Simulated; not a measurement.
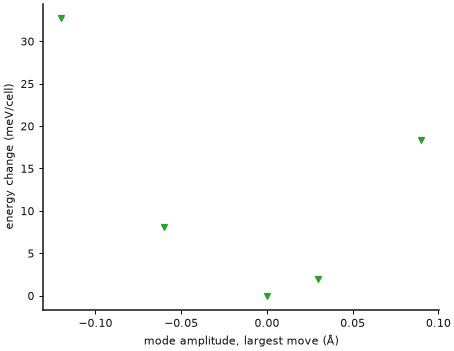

The figure shows the energy change against mode amplitude for Ge, space group P6_3/mmc (No. 194).

Starting cell:
```
CELL_PARAMETERS angstrom
4.00416 0.00000 0.00000
-2.00208 3.46771 0.00000
0.00000 0.00000 13.14505
ATOMIC_POSITIONS crystal
Ge 0.00000 0.00000 0.40681
Ge 0.00000 0.00000 0.59319
Ge 0.00000 0.00000 0.90681
Ge 0.00000 0.00000 0.09319
Ge 0.33333 0.66667 0.34414
Ge 0.66667 0.33333 0.65586
Ge 0.66667 0.33333 0.84414
Ge 0.33333 0.66667 0.15586
```

Displacement pattern for amplitude 1 (x, y, z for each atom, in the order of the cell):
```json
{"atom": "Ge1", "x": "-0.71", "y": "-0.71", "z": "0.00"}
{"atom": "Ge2", "x": "-0.71", "y": "-0.71", "z": "0.00"}
{"atom": "Ge3", "x": "0.71", "y": "0.71", "z": "0.00"}
{"atom": "Ge4", "x": "0.71", "y": "0.71", "z": "0.00"}
{"atom": "Ge5", "x": "-0.66", "y": "-0.66", "z": "0.00"}
{"atom": "Ge6", "x": "-0.66", "y": "-0.66", "z": "0.00"}
{"atom": "Ge7", "x": "0.66", "y": "0.66", "z": "0.00"}
{"atom": "Ge8", "x": "0.66", "y": "0.66", "z": "0.00"}
```

Method: a normal mode of the cell frozen into a crystal at growing amplitude, by plane-wave density functional theory with PAW datasets, free energies less that of the undisturbed cell, pressure positive in compression; scalar-relativistic. Level: PBEsol, no spin polarisation.

```json
{"setting": "wave cutoff", "value": "420 eV"}
{"setting": "k mesh", "value": "12×12×4"}
{"setting": "occupations", "value": "Gaussian"}
{"setting": "smearing width", "value": "0.15 eV"}
{"setting": "k shift", "value": "(0, 0, 0) (mesh steps)"}
{"setting": "start", "value": "relaxed"}
```

From this curve and the settings, what does the calculation give for the force along the mode and pressure at the same points?

The force along the mode falls from 0.5530 eV/Å at mode amplitude −0.12 Å to −0.4109 eV/Å at 0.09 Å, and changes sign near 0.00 Å. The pressure goes from −0.042 GPa at mode amplitude −0.12 Å to −0.022 GPa at 0.09 Å, not monotonically, with a high of 0.003 GPa at 0.00 Å.

| mode amplitude, largest move (Å) | force along the mode (eV/Å) | pressure (GPa) |
| --- | --- | --- |
| −0.12 | 0.5530 | −0.042 |
| −0.06 | 0.2722 | −0.008 |
| 0.00 | 0.0000 | 0.003 |
| 0.03 | −0.1355 | 0.000 |
| 0.09 | −0.4109 | −0.022 |

Run times: 5 of the runs behind this (PBEsol single point; inputs of 8 atoms) took 59 s to 3.7 min of wall time each (median 3.6 min), on 2 threads of Intel Xeon at 2.5 GHz (Skylake/Cascade Lake). Launch command: `dft run input.yaml --threads 2 --pin off --max-ram 5120MiB --backend cpu --events-out ev --progress --plain --runs-dir out`. The hosts were shared, and the program was a development build.
